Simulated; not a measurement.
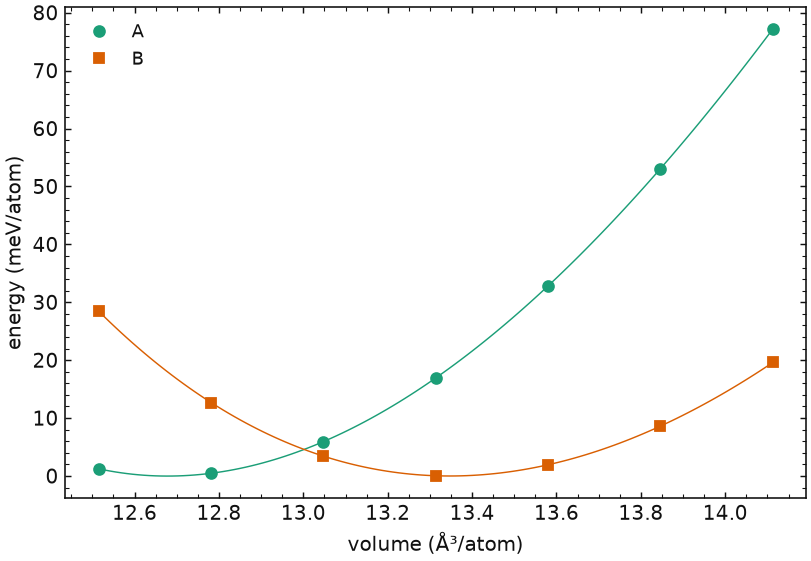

The figure compares two calculations of the energy against volume, each curve from its own zero. The first is for TiCo, space group Pm-3m (No. 221).

The cell holds 2 atoms.

How it was computed, with an electronic-structure code: plane-wave DFT, collinear spins; energies at scaled volumes of the given cell, shape and fractions fixed, counted from the fit's minimum, third-order Birch-Murnaghan fit. Level: PBEsol, collinear spin.

| setting | value |
| --- | --- |
| k mesh | 9×9×9 |
| occupations | Fermi–Dirac |
| smearing width | 0.05 eV |
| potentials | built-in PAW |
| wave cutoff | 420 eV |
| density cutoff | 1680 eV |

In the second, the level changes from PBEsol to r2SCAN. The second calculation uses wave cutoff 500.0 eV.

Question: Which of A and B is the second calculation, and what did the change do?

Answer: B. The equilibrium volume rises from 12.68 to 13.35 Å³/atom (+5.3 %) and the bulk modulus falls from 187 to 157 GPa (−16 %).

For r2SCAN, limits of the calculation: state may lie high.

V0 and the bulk modulus come from third-order Birch–Murnaghan fits.

Wall time of the runs with 2 atoms in the input: PBEsol single point (7 runs), 2.3 to 2.8 s each; r2SCAN single point (7 runs), 5.2 to 6.1 s each; PBEsol equation of state, 18 s; r2SCAN equation of state, 40 s. They ran on 2 threads of Arm Neoverse V2. Each time covers all that its run computed. The hosts were shared, and the program was a development build.
